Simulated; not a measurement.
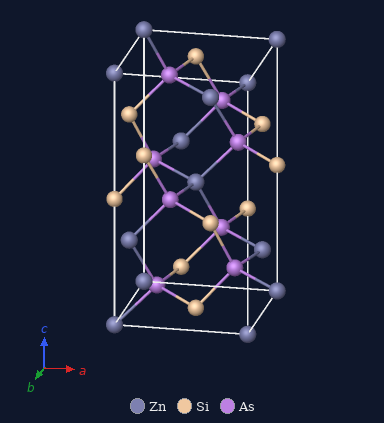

An orthographic ball-and-stick view of the structure, from a general direction. One conventional unit cell is framed, with atoms on its boundary repeated.

Size of the cell: a = 5.607 Å, b = 5.607 Å, c = 10.939 Å, α = 90.00°, β = 90.00°, γ = 90.00°.

The composition is ZnSiAs₂.

Lattice type?

Answer. Body-centred tetragonal.

Identify the structure type.

Answer. Chalcopyrite.

To which atoms is each Zn bonded?

Answer. Each Zn has four As in a tetrahedral arrangement at about 2.5 Å.

How far does the bonding extend?

Answer. The bonds build a three-dimensional framework.

The model was built from a structure listed in the Materials Project. Earlier steps of the study may have refined or changed the cell and positions. An electronic-structure calculation with the program was run on it.

The PBE single point behind this (16 atoms in its input) took 7.4 s (wall time) on 4 threads of Intel Xeon Platinum 8259CL (Skylake/Cascade Lake), with a peak memory of 1 GiB. The host was shared with other jobs. The program was a development build.
